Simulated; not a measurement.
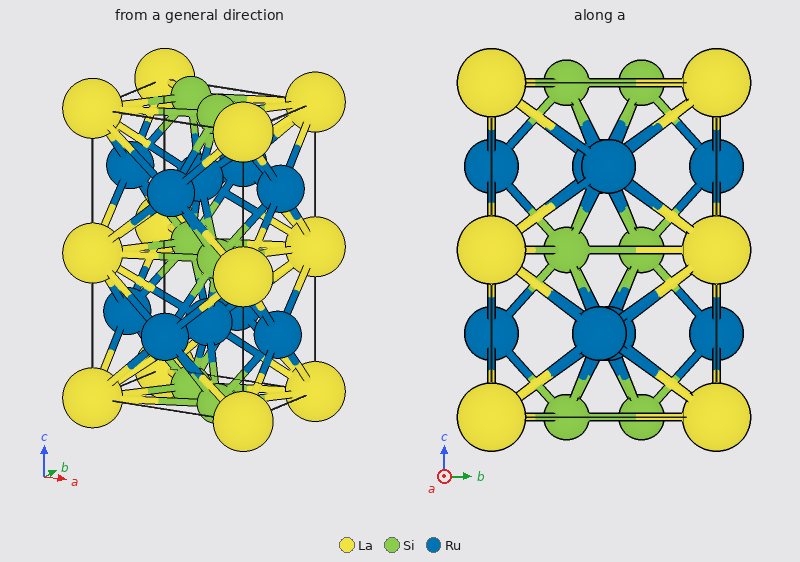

The crystal in a ball-and-stick representation, seen from a general direction and along the a axis. The wireframe shows the conventional unit cell.

The composition is LaSi2Ru3.

### What is Si bonded to?

Each Si has six Ru and three La.

### What extended units do the bonds make?

The bonds build a three-dimensional framework.

Starting structure: a structure as deposited in the Crystallography Open Database. Earlier steps of the study may have refined or changed the cell and positions. A calculation with the program used it as input.

Time and hardware: the PBE single point behind this (12 atoms in its input) needed 56 s on 4 threads of AMD EPYC 7R43 (Zen 3), with a peak memory of 1.6 GiB. The host was shared, and the program was a development build.
